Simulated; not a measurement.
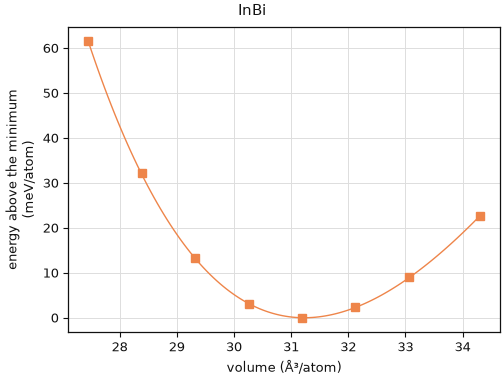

The picture above shows the energy above the minimum against volume for InBi, space group P4/nmm (No. 129).

Cell as given: a = 4.969 Å, b = 4.969 Å, c = 5.053 Å, α = 90.00°, β = 90.00°, γ = 90.00°; 4 atoms.

Calculation: third-order Birch-Murnaghan fit to density functional energies at scaled volumes of the given relaxed cell, shape and atoms relaxed at each volume (as far as symmetry leaves them free); energies count from the fitted minimum; plane waves with PAW datasets, Γ-centred k mesh. Level: PBE, no spin polarisation.

```json
{"setting": "wave cutoff", "value": "420 eV"}
{"setting": "k mesh", "value": "8×8×10"}
{"setting": "occupations", "value": "Gaussian"}
{"setting": "smearing width", "value": "0.1 eV"}
```

### What equilibrium volume and bulk modulus follow from the curve?

A third-order Birch–Murnaghan fit gives V0 = 31.23 Å³/atom, B0 = 30.8 GPa.

### Is there a gap?

No, the levels on the k mesh show a metal at every point.

Wall-clock times with 4 atoms in the input, where recorded: PBE fixed-volume relaxation (7 runs), 84 s to 2.2 min each; PBE cell relaxation, 2.4 min. They ran on one thread of Arm Neoverse V2. Each time covers all that its run computed. The hosts were shared, and the program was a development build.
